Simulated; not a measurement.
This input was run:

```yaml
crystal:
  lattice:
    - [4.31, 0.0, 0.0]
    - [-2.155, 3.7325694903, 0.0]
    - [0.0, 0.0, 7.09]
  atoms:
    - { symbol: I, position: [0.6666666667, 0.3333333333, 0.885] }
    - { symbol: I, position: [0.3333333333, 0.6666666667, 0.385] }
    - { symbol: Cu, position: [0.6666666667, 0.3333333333, 0.5] }
    - { symbol: Cu, position: [0.3333333333, 0.6666666667, 0.0] }
hamiltonian:
  xc: pbe
  pseudopotentials: { kind: paw }
kpoints:
  mp_grid: { grid: [7, 7, 4] }
  band_path:
    path:
      - [[0.0, 0.0, 0.0], [0.5, 0.0, 0.0], [0.3333333333, 0.3333333333, 0.0], [0.0, 0.0, 0.0], [0.0, 0.0, 0.5], [0.5, 0.0, 0.5], [0.3333333333, 0.3333333333, 0.5], [0.0, 0.0, 0.5]]
      - [[0.5, 0.0, 0.5], [0.5, 0.0, 0.0]]
      - [[0.3333333333, 0.3333333333, 0.0], [0.3333333333, 0.3333333333, 0.5]]
    npoints: 14
scf:
  occupations: { method: fermi_dirac, width: 0.05 }
  n_extra_bands: 10
output:
  forces: true
  stress: true
  eigenvalues: true
  fatbands: false
  write_density: true
  write_potential: true
  elf: true
  volumetric_format: npy
```

System: wurtzite CuI, space group P6_3mc, 4 atoms in the cell.

Computed with an electronic-structure code: PBE, built-in PAW, no spin polarisation, no spin-orbit coupling, 7×7×4 k mesh, 420 eV cutoff.

What does the calculation give for the electronic structure? The path is Γ–M–K–Γ–A–L–H–A|L–M|K–H.

A semiconductor. The gap along this path is 1.10 eV and direct: both edges lie at Γ. Two bands meet at the valence-band top at Γ: it is doubly degenerate (spin aside). The next level lies only 0.16 eV lower. The top valence band spans 1.2 eV and the lowest conduction band 2.7 eV. The direct gaps are 2.52 eV at A, 3.40 eV at M and 4.25 eV at H.

Spin-orbit coupling is left out, which matters for I. LDA, GGA and most meta-GGA functionals understate gaps. The usual form of CuI is zincblende.

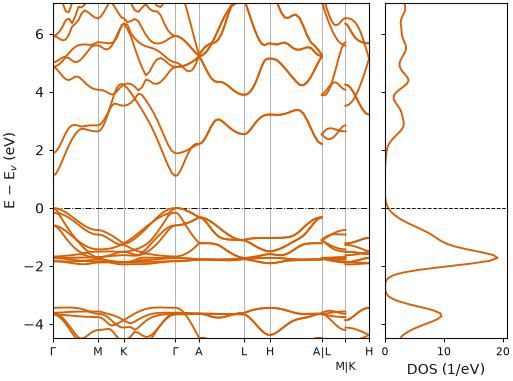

Band structure and density of states. Energies are counted from the top of the valence band. The DOS curve is built from the levels of the k mesh with Gaussians 0.55 eV wide, which also blur the band edges; ripples of that width can come from the mesh.

Time and hardware: the PBE band structure behind this (4 atoms in its input) took 25 s on 2 threads of Intel Xeon at 2.7 GHz, with a peak memory of 0.65 GiB. Command: `dft run input.yaml --threads 2 --pin off --max-ram 5632MiB --backend cpu --events-out ev --progress --plain --runs-dir out`. The host was shared, and the program was a development build.
